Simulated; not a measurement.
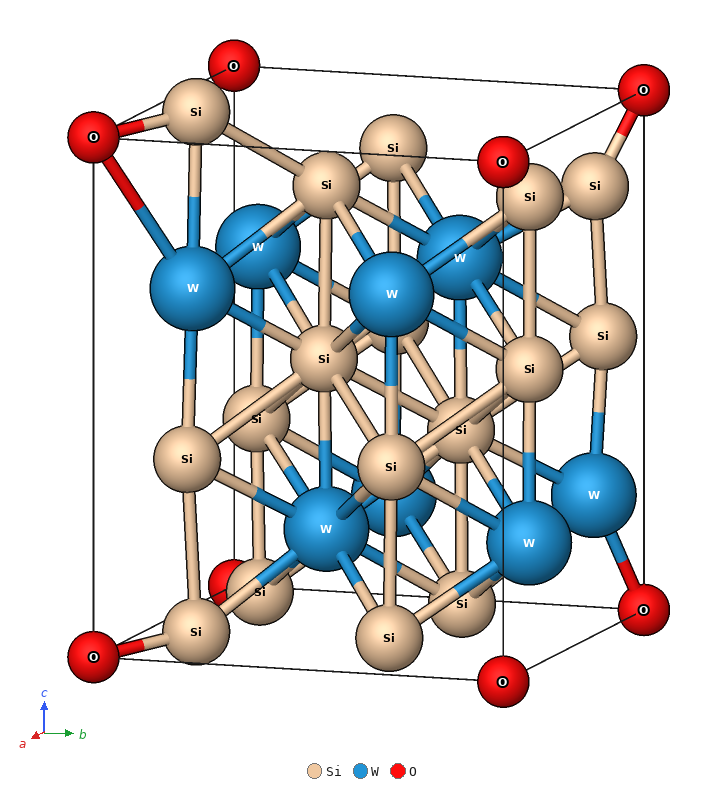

Drawn in the ball-and-stick manner and seen slightly off an axis. One simulation cell is outlined, and atoms on its boundary appear in each equivalent place. Some atoms of the next cells are drawn as well. Cell: a = 6.458 Å, b = 6.458 Å, c = 7.867 Å, α = 90.00°, β = 90.00°, γ = 90.00°.

What can be read from this drawing?

- The material is Si16W8O.
- Cell content 16 Si, 8 W, 1 O; Z = 1.

The cell started as a structure as deposited in the Crystallography Open Database, repeated into a supercell with a point defect put in. Later steps of the study changed the cell or its atoms. It was run through an electronic-structure code as a DFT input.

The PBE path search behind this (25 atoms in its input) needed 18 min of wall time on 4 threads of virtual AMD Turin (Zen 5), with a peak memory of 4 GiB. The host was shared with other jobs. The program was a development build.
